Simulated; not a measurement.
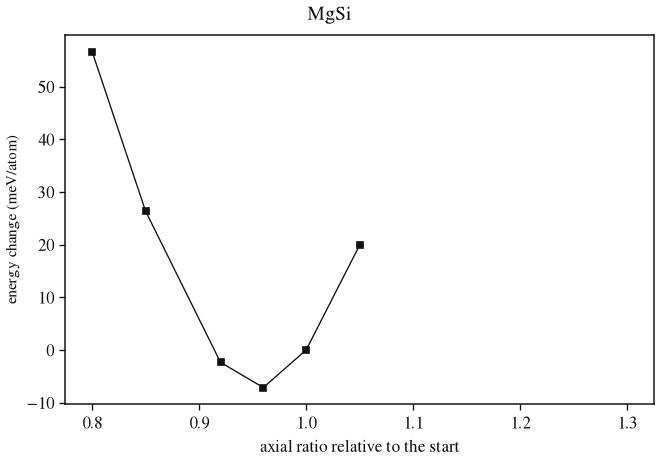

The plot gives the computed energy change against relative axial ratio for MgSi, space group P4/mmm (No. 123).

The given structure:
```
CELL_PARAMETERS angstrom
2.90839 0.00000 0.00000
0.00000 2.90839 0.00000
0.00000 0.00000 4.10343
ATOMIC_POSITIONS crystal
Mg 0.00000 0.00000 0.00000
Si 0.50000 0.50000 0.50000
```

How it was computed, with an electronic-structure code: deformation of a crystal at fixed volume, lengths along the axis scaled against those across it, fractional coordinates fixed, by plane-wave density functional theory with PAW datasets, free energies less that of the undisturbed cell; scalar-relativistic. Level: r2SCAN, no spin polarisation.

wave cutoff 500 eV; k mesh 18×18×14; occupations Gaussian; smearing width 0.15 eV; k shift (0, 0, 0) (mesh steps); start as given; path tetragonal; axis direction (0, 0, 1) (Cartesian unit vector).

The points at relative axial ratio 1.10, 1.20 and 1.30 are left out of the plot. What values does the calculation give there?

| axial ratio relative to the start | energy change (meV/atom) |
| --- | --- |
| 1.10 | 48 |
| 1.20 | 111 |
| 1.30 | 191 |

Note: reference crystal is not relaxed; the atomic fractions, and in a volume scan the shape, are frozen while scaling, which makes layered, chain and framework solids too stiff.

Timing: 9 of the runs behind this (r2SCAN single point; inputs of 2 atoms) took 5.3 to 6.3 s of wall time each (median 5.8 s), on one thread (processor not recorded). The program was a development build.
